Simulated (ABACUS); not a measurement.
**Energy of ZrB₂ along an even scaling of the cell**

System: ZrB₂ (P6/mmm, 3 atoms in the cell).
Method: Kohn-Sham DFT of a periodic cell, PBE, PseudoDojo NC SR 0.4.1 PBE standard, no spin polarisation (ABACUS 3.10.1).

The 7 runs differ only in the geometry, by an even scaling of the cell at fixed fractional positions. The structure derives from an entry of the Crystallography Open Database.

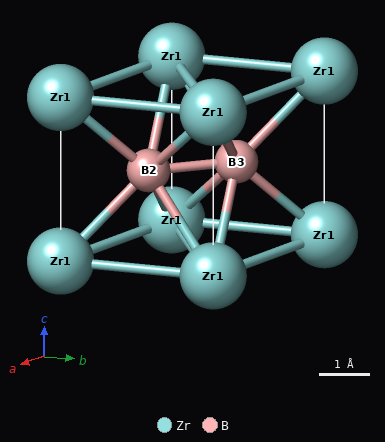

Figure 1. The structure of run 4 (ball-and-stick view of the cell of the calculation, seen at an oblique angle; atoms are numbered from 1 in the order of the input).

### Input file of run 4
```
INPUT_PARAMETERS
suffix              ZrB2
calculation         scf
basis_type          pw
pseudo_dir          ./
symmetry            1
dft_functional      pbe
ecutwfc             76
pseudo_rcut         10
nspin               1
nbands              13
ks_solver           dav
smearing_method     fd
smearing_sigma      0.00367493
scf_thr             1e-08
scf_nmax            100
mixing_type         broyden
mixing_beta         0.7
cal_force           1
cal_stress          1
kpar                4
```

### File STRU of run 4
```
ATOMIC_SPECIES
Zr 91.2240 Zr.upf
B 10.8100 B.upf

LATTICE_CONSTANT
1.8897261246

LATTICE_VECTORS
3.1700000000 0.0000000000 0.0000000000
-1.5850000000 2.7453005300 0.0000000000
0.0000000000 0.0000000000 3.5330000000

ATOMIC_POSITIONS
Direct

Zr
0.0
1
0.0000000000 0.0000000000 0.0000000000 1 1 1

B
0.0
2
0.6666666667 0.3333333333 0.5000000000 1 1 1
0.3333333333 0.6666666667 0.5000000000 1 1 1
```

### File KPT of run 4
```
K_POINTS
0
Gamma
10 10 8 0 0 0
```

Command:
```bash
OMP_NUM_THREADS=1 mpirun -np 4 abacus > log
```

Run 5 differs from it as follows:
```diff
-3.1700000000 0.0000000000 0.0000000000
--1.5850000000 2.7453005300 0.0000000000
-0.0000000000 0.0000000000 3.5330000000
+3.1909939893 0.0000000000 0.0000000000
+-1.5954969947 2.7634818581 0.0000000000
+0.0000000000 0.0000000000 3.5563980329
```

### Results, with one run withheld

```csv
run,volume per atom (Å³),"free energy per atom, from the lowest run given (meV)",pressure (GPa)
1,9.634,34.00,17.66
2,9.839,15.36,11.47
3,10.044,4.26,5.87
4,10.249,0.00,0.79
5,10.454,?,?
6,10.659,9.48,−8.00
7,10.864,22.12,−11.79
```

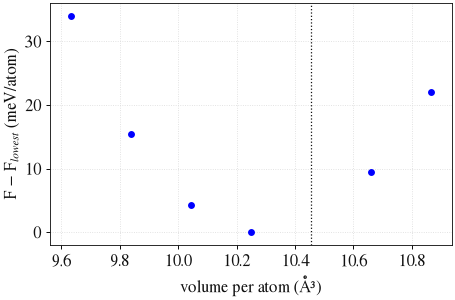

Figure 2. Free energy per atom of the runs given; the dotted line marks run 5.

What should run 5 give?

A cubic polynomial in V^(−2/3) (the Birch–Murnaghan form), fitted to the 6 runs given, misses them by under 0.01 meV per atom. With x = V^(−2/3) − 0.21262 Å⁻², it reads F = 0.4341 + 900.35 x + 3.8505e+05 x² − 71324 x³ (meV per atom). At run 5 it gives 1.93 meV per atom, and the run itself gives 1.93. The slope of the fit gives a pressure −dF/dV of −3.78 GPa there, and the run prints −3.82 GPa. The fit has its minimum at 10.285 Å³ per atom, where V d²F/dV² gives 239 GPa. Cell shape and fractional positions are held, so this is the stiffness under even scaling; the relaxed bulk modulus wasn't computed.

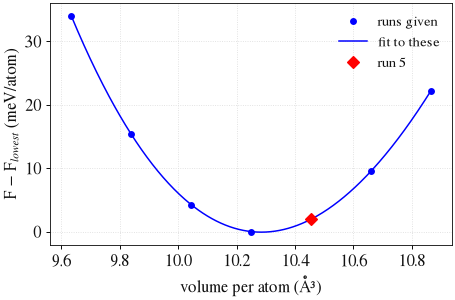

Figure 3. The fit and the withheld run.

### Some lines of the output (run 5)
```
[...]
                          Volume (Bohr^3) = 211.636
                             Volume (A^3) = 31.3612
 E_Fermi        1.1674617556         15.8841320731
 E_Fermi        1.1174027903         15.2030449098
 E_Fermi        1.1391454196         15.4988685568
 E_Fermi        1.1372028125         15.4724380314
 E_Fermi        1.1373500773         15.4744416719
 E_Fermi        1.1374017259         15.4751443876
 E_KS(sigma->0) -113.2282923659      -1540.5499509859
 E_Fermi        1.1373920704         15.4750130180
 final etot is -1540.5513521 eV
 EFERMI = 15.475013018 eV
 TOTAL-PRESSURE: -38.212777 KBAR
 !FINAL_ETOT_IS -1540.5513520722113299 eV
```

Run times: 7 timed runs behind this (PBE equation of state; inputs of 3 atoms) needed 14 to 21 s of wall time each (median 18 s), on 4 MPI ranks of Intel Xeon Platinum 8259CL (Skylake/Cascade Lake). The hosts were shared with other jobs.
